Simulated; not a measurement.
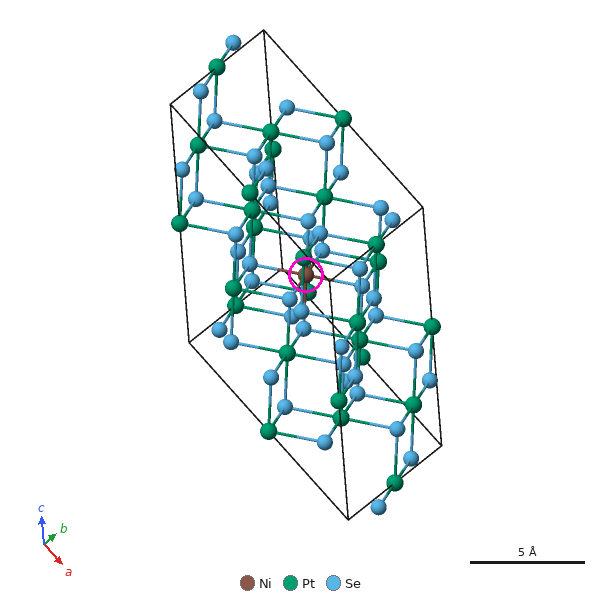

The crystal in a ball-and-stick representation, seen slightly off an axis. Atoms at the boundary of the supercell (the box) are drawn once for each face, edge or corner they touch. The host is PtSe₂, in a cell of 48 sites, and the cell is neutral. A ring marks the defect's site.

> Where does the cell differ from the host, and how?

Nickel on a platinum site (a substitutional impurity). It is bonded to six Se in a distorted octahedral arrangement at about 2.5 Å.

Starting structure: a structure listed in the Materials Project, repeated into a supercell with a point defect put in. Earlier steps of the study, as a rule a relaxation of our own, may have changed the cell and positions, so they can lie some per cent off the listed ones. It was set up as input for a calculation with the program.

Timing: the PBE relaxation behind this (48 atoms in its input) was stopped at its time limit after 17 min of wall time on 4 threads of Arm Neoverse V2, with a peak memory of 7.3 GiB. The machine was shared with other jobs. The program was a development build.
